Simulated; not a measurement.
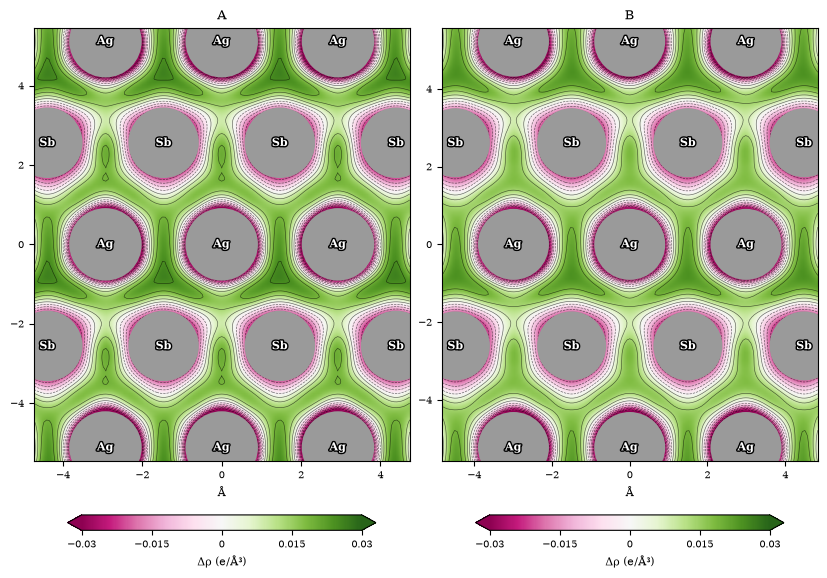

Ag3Sb: deformation density on the (010) plane of the conventional cell at two volumes, with the same fractional coordinates and one colour scale. Grey discs cover the cores. Panel A has 94 % of the volume of panel B.

Space group Pmm2.

The calculation used DFT PBE, scalar-relativistic, plane waves, PAW.

### What changes between the database cell and the scaled one?

From B to A, Ag–Ag goes from 2.92 to 2.86 Å, and Δρ at its midpoint from +0.028 to +0.031 e/Å³. From B to A, Ag–Sb goes from 2.97 to 2.91 Å, and Δρ at its midpoint from +0.021 to +0.023 e/Å³. From B to A, Sb–Sb goes from 2.99 to 2.93 Å, and Δρ at its midpoint from +0.017 to +0.018 e/Å³. The pressure is 6 GPa in B and 14 GPa in A. Bader charges in B: Ag −0.05 and Sb +0.15 e; in A: Ag −0.06 and Sb +0.19 e. The rearranged charge is 0.18 e an atom in B and 0.19 e in A.

Time and hardware: of two timed runs behind this (inputs of 4 atoms), the shorter needed 2 min of wall time and the longer 2.1 min, on one thread of Arm Neoverse N1. The hosts were shared, and the program was a development build.
